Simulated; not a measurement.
The structure in question:

```cif
data_structure
_symmetry_space_group_name_H-M 'P 1'
_symmetry_Int_Tables_number 1
_cell_length_a 3.5729
_cell_length_b 3.5729
_cell_length_c 3.5729
_cell_angle_alpha 90.000
_cell_angle_beta 90.000
_cell_angle_gamma 90.000
_cell_volume 45.61
loop_
_atom_site_label
_atom_site_type_symbol
_atom_site_fract_x
_atom_site_fract_y
_atom_site_fract_z
_atom_site_occupancy
Si1 Si 0.00000 0.00000 0.00000 1
Ni1 Ni 0.00000 0.50000 0.50000 1
Ni2 Ni 0.50000 0.00000 0.50000 1
Ni3 Ni 0.50000 0.50000 0.00000 1
```

**What crystal do these data define?**

Formula: SiNi3. The atoms follow space group Pm-3m (No. 221); the Bravais lattice is primitive cubic. Among the common structure types it is Cu₃Au (L1₂) type. It has 4 atoms to the cell (1 Si, 3 Ni). About every Si there are twelve Ni in a cuboctahedral arrangement at 2.53 Å. Ni is linked to eight Ni and four Si in a cuboctahedral arrangement (2.53 Å to Ni, 2.53 Å to Si). The bonds build a three-dimensional framework.

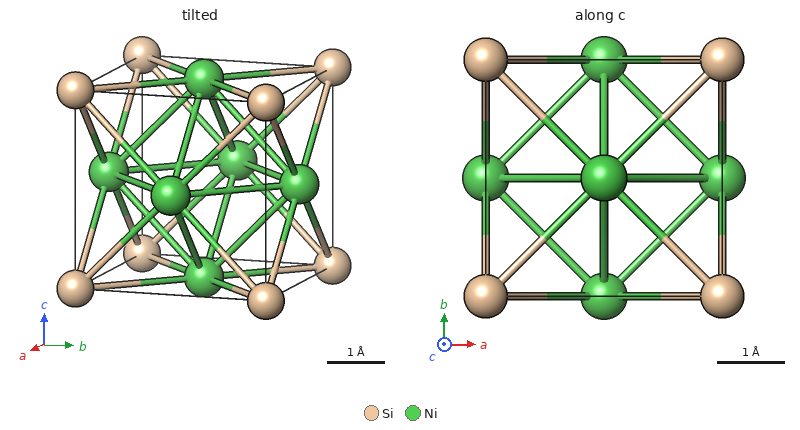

An orthographic ball-and-stick view of the structure, slightly off an axis and along the c axis. Lines trace the edges of the conventional unit cell. Colours: silicon light orange, nickel green.

Provenance: a structure based on an entry of the Crystallography Open Database. The cell was then strained or its atoms displaced on purpose. A calculation with the program used it as input.

At this level of theory the cell isn't at rest (stretched, at -18 GPa), so its distances can differ from those at equilibrium, the more so the softer the solid.

Run time: the PBEsol single point behind this (4 atoms in its input) took 5 s of wall time on one thread of virtual AMD Turin (Zen 5), with a peak memory of 0.42 GiB. Launch command: `dft run input.yaml --threads 1 --pin off --max-ram 2560MiB --backend cpu --events-out ev --progress --plain --runs-dir out`. The host was shared, and the program was a development build.
